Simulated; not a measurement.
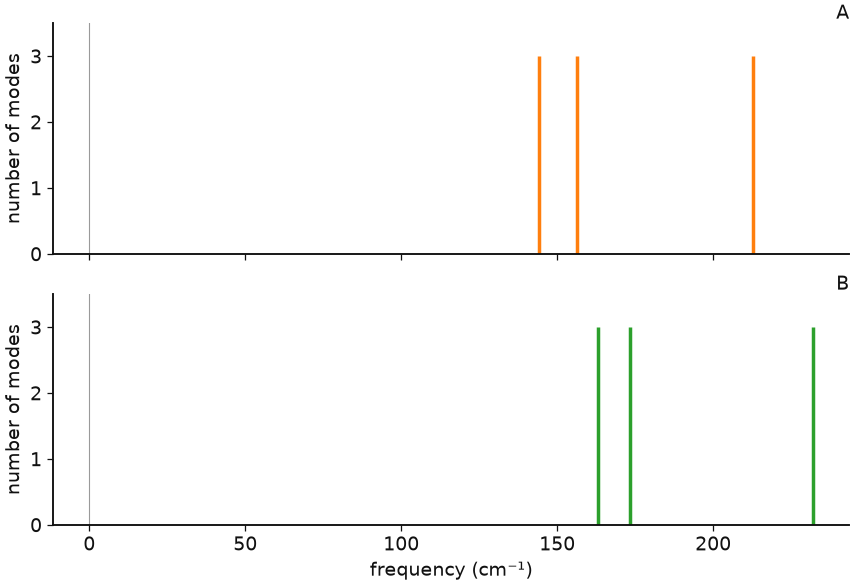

The figure compares two calculations of the zone-centre optical phonon frequencies (the three acoustic modes are left out). The first is for Ni₃Sn, space group Fm-3m (No. 225).

Starting cell:
```yaml
crystal:
  lattice:
    - [0.00000, 2.99254, 2.99254]
    - [2.99254, 0.00000, 2.99254]
    - [2.99254, 2.99254, 0.00000]
  atoms:
    - { symbol: Ni, position: [0.50000, 0.50000, 0.50000] }
    - { symbol: Ni, position: [0.25000, 0.25000, 0.25000] }
    - { symbol: Ni, position: [0.75000, 0.75000, 0.75000] }
    - { symbol: Sn, position: [0.00000, 0.00000, 0.00000] }
```

Method: harmonic phonon frequencies at the zone centre with atoms at rest in the given cell, without the long-range term of polar modes, the three translations left out, imaginary frequencies are negative; plane waves with PAW datasets, Γ-centred k mesh. Level: PBE, no spin polarisation.

wave cutoff 420 eV; k mesh 12×12×12; occupations Fermi–Dirac; smearing width 0.15 eV; volume relative to the relaxed cell 1.02; phonon method linear response.

In the second, the cell is compressed by 3.9 % in volume, to 12.87 Å³/atom.

### Which of A and B is the second calculation, and what did the change do?

B. The highest mode rises from 212.8 to 232.0 cm⁻¹ (+9.0 %) and the lowest optical mode rises from 144.3 to 163.1 cm⁻¹ (+13 %). The shift of the highest mode amounts to a Grüneisen parameter of 2.16.

For both, limits of the calculation: metal sensitive to the k mesh; no spin polarisation, a magnetic state may lie lower.

Run times: of two timed runs behind this (PBE phonon), the shorter needed 94 s of wall time and the longer 1.8 min, on 2 threads of Intel Xeon at 2.7 GHz. Launch command: `dft run input.yaml --threads 2 --pin off --max-ram 7168MiB --backend cpu --events-out ev --progress --plain --runs-dir out`. The hosts were shared with other jobs. The program was a development build.
